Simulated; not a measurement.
# InGaAs₂: a failed or faulty run and its cure

System: InGaAs₂ (P-4m2, 4 atoms in the cell).
Method of run A: DFT LDA+D3(BJ), scalar-relativistic, plane waves, PAW.

The structure derives from a Materials Project entry. Text and figures count atoms from 1; the logs count them from 0 in places.

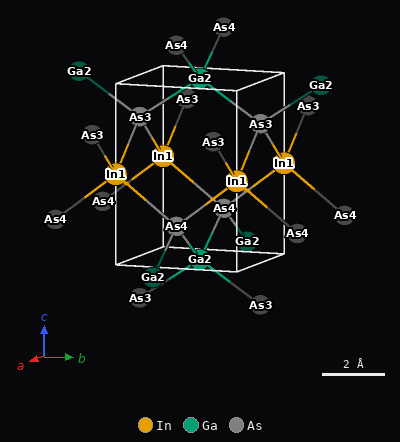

**Figure 1.** The input geometry (ball-and-stick view of the cell of the calculation, seen slightly off an axis; neighbours outside the cell are drawn fainter; atoms are numbered from 1 in the order of the input).

## Input, run A
```yaml
crystal:
  lattice:
    - [4.2250012014, 0.0, 0.0]
    - [0.0, 4.2250012014, 0.0]
    - [0.0, 0.0, 5.962148]
  atoms:
    - { symbol: In, position: [0.0, 0.0, 0.5] }
    - { symbol: Ga, position: [0.5, 0.5, 0.0] }
    - { symbol: As, position: [0.5, 0.0, 0.768475] }
    - { symbol: As, position: [0.0, 0.5, 0.231525] }
basis:
  ecutwfc: "27 Ry"
kpoints:
  mp_grid: { grid: [1, 1, 1] }
hamiltonian:
  xc: lda
  dispersion: d3bj
scf:
  occupations: { method: gaussian, width: 0.1 }
  mixing: { ndim: 3, preconditioner: ldos, globalisation: backtrack }
  initial_density: { chi_scale: 0, normalization: atom }
  algorithm: direct_min
  convergence: { dr2_threshold: "1e-2 eV" }
  max_iter: 59
output:
  forces: true
  stress: true
  eigenvalues: true
```

Launched with:
```bash
dft run input.yaml --threads 1 --pin off --max-ram 1331MiB --backend cpu --events-out ev --progress --plain --runs-dir out
```

Hardware: 1 CPU thread, shared host.

## Output (run A)
```
Error: inconsistent input (scf.mixing.globalisation, scf.algorithm): step globalisation judges successive density-mixing steps, and none of the steps that a direct_min run makes by minimising; set globalisation: none, or use the default algorithm
```

### Diagnose this run and give a change of the input that cures it.

The program refused the input: “inconsistent input (scf.mixing.globalisation, scf.algorithm): step globalisation judges successive density-mixing steps, and none of the steps that a direct_min run makes by minimising; set globalisation: none, or use the default algorithm” The k-point mesh is coarse (a preliminary or cheap run), so energies and forces are approximate.

A run of the same system that converges differs from this input as follows (lines with − go, lines with + come):
```diff
-  mixing: { ndim: 3, preconditioner: ldos, globalisation: backtrack }
-  initial_density: { chi_scale: 0, normalization: atom }
```

## Output, shortened to warnings, some set-up lines, iterations and results (run B)
```
Warning: basis.ecutwfc = 367.353714320838 eV is below the records' recommended 420 eV, and the density's cutoff is lower with it unless basis.ecutrho_ratio is high enough to keep the records' density cutoff: compare with a run at a higher cutoff
Warning: the engine holds no damping parameters fitted to this dispersion correction and functional, so the run takes those fitted to pbe (hamiltonian.dispersion, under Limitations)
Warning: scf.convergence.dr2_threshold = 1e-2 eV is looser than this run's default, which is 1e-7 eV or tighter. The error in the forces grows as the threshold's square root, so leave the key out unless less accurate forces are enough
Warning: output.stress: scf.convergence.dr2_threshold = 1e-2 eV is looser than the 4e-10 eV advised for a printed stress (1e-10 eV for each atom of the cell: 4). What an SCF threshold leaves in a stress goes as its square root, and in the free energy as the threshold itself, and one threshold admits the most on a small cell: of the crystals measured, under no hybrid functional and no lock of the …
Basis set: ecut = 367.353714320838 eV, 1715 PW (Γ)
Symmetry: 8 space group operations
k-points: 1
Initial density: superposition of atomic densities (neutral atoms: chi_scale 0, normalization atom), corrected by the library's trained network
[...]
SCF iter   1: F=—  HF=-18702.067044 eV  |F-HF|=—  |Δ(HF+E_count)|=         —  Δρ=2.70e-2  dr2=1.03e0  ethr=1.77e-3  ⟨swp⟩=5.0  Hψ=129  notcnv=0
SCF iter   2: F=—  HF=-18701.858916 eV  |F-HF|=—  |Δ(HF+E_count)|=   2.08e-1  Δρ=8.48e-3  dr2=1.49e-1  ethr=1.77e-3  ⟨swp⟩=4.0  Hψ=84  notcnv=0
SCF iter   3: F=—  HF=-18701.795501 eV  |F-HF|=—  |Δ(HF+E_count)|=   6.34e-2  Δρ=4.02e-3  dr2=3.40e-2  ethr=2.66e-4  ⟨swp⟩=3.0  Hψ=77  notcnv=0
SCF iter   4: F=-18701.788288 eV  HF=-18701.789551 eV  |F-HF|=1.26e-3  |Δ(HF+E_count)|=   5.95e-3  Δρ=6.72e-4  dr2=9.18e-4  ethr=9.63e-7  ⟨swp⟩=4.0  Hψ=162  notcnv=0
SCF 1 converged in 4 iterations: F = -18701.788288 eV  dr2 = 9.18e-4
  Residual-converged pass: ⟨swp⟩=2.0  Hψ=52  notcnv=0  max |occ|·‖R‖ = 1.6e-3 eV (tolerance 2.1e-3 eV)  dr2=9.21e-4  dr2_onsite=5.20e-4  max |Δocc| = 2.9e-9
SCF converged after 4 iterations
Stability not checked: this state was not tested for a lower state beside it, because a direct minimisation reached the state, and no test of it is asked (direct_minimisation; see scf.lower_state_search)
Free energy (F): -18701.788288 eV
Harris-Foulkes:  -18701.789551 eV  (|F-HF|=1.26e-3)
Internal energy: -18701.646479 eV  (E = F + TS)
E sigma→0 (E₀):  -18701.717383 eV
Entropy (-TS):   -0.141809 eV (-35.452 meV/atom)
Fermi energy:    7.388804 eV
--- Per-component energies (eV) ---
  E_band       = -633.514144
  E_kinetic    = 585.079499
  E_local      = -7448.701785  (includes V_loc(G=0)·N_el)
  E_nonlocal   = -538.593767
  E_hartree    = 3668.498088
  E_xc         = -446.203965
  E_vxc        = -325.646791  (∫ρ·V_xc dr)
  E_paw        = -9424.734756  (= ΣΔE_a)
  E_vpaw       = -243.793260  (= ΣTr[D̂ρ^β])
  E_aug_tail   = 0.000767  (compensation charges beyond the density's cutoff)
  E_ewald      = -5101.939401
  E_disp       = -1.214636  (pairwise vdW)
  E_core_change = 6.163476  (= ΣΔE_core)
  E_smearing   = -0.141809  (= −TS)
  E_closure    = -0.000000  (closes the sum)
  Σ components = -18701.788288   (vs F -18701.788288, Δ=0.00e0)
--- Forces (eV/Å), atoms counted from 1 ---
  atom   1  In     0.00000000     0.00000000     0.00000000
  atom   2  Ga     0.00000000     0.00000000     0.00000000
  atom   3  As    -0.00000000     0.00000000     2.19392335
  atom   4  As    -0.00000000     0.00000000    -2.19392335
  max |Σ_I F_I| component: 0.00e0 eV/Å
--- Stress (GPa, compression-positive) ---
       26.457742       0.000000       0.000000
        0.000000      26.457742       0.000000
        0.000000       0.000000      19.385640
  P = ⅓ Tr σ = 24.1004 GPa (241.004 kbar)
```

## The two runs side by side

```csv
quantity,run A,run B
outcome,refused,converged
free energy per atom (eV),–,−4675.4471
gap on the mesh (eV),–,0.00
pressure (GPa),–,24.10
volume per atom (Å³),–,26.61
largest force (eV/Å),–,2.194
irreducible k-points,–,1
plane waves at Γ,–,1715
```

Notes on run B: The k-point mesh is coarse (a preliminary or cheap run), so energies and forces are approximate. Notes on the run: the cutoff is below the recommended one; the SCF threshold is loose for the printed forces; the SCF threshold is looser than advised for the printed stress; the dispersion correction has no parameters fitted for this combination and takes those fitted for PBE.
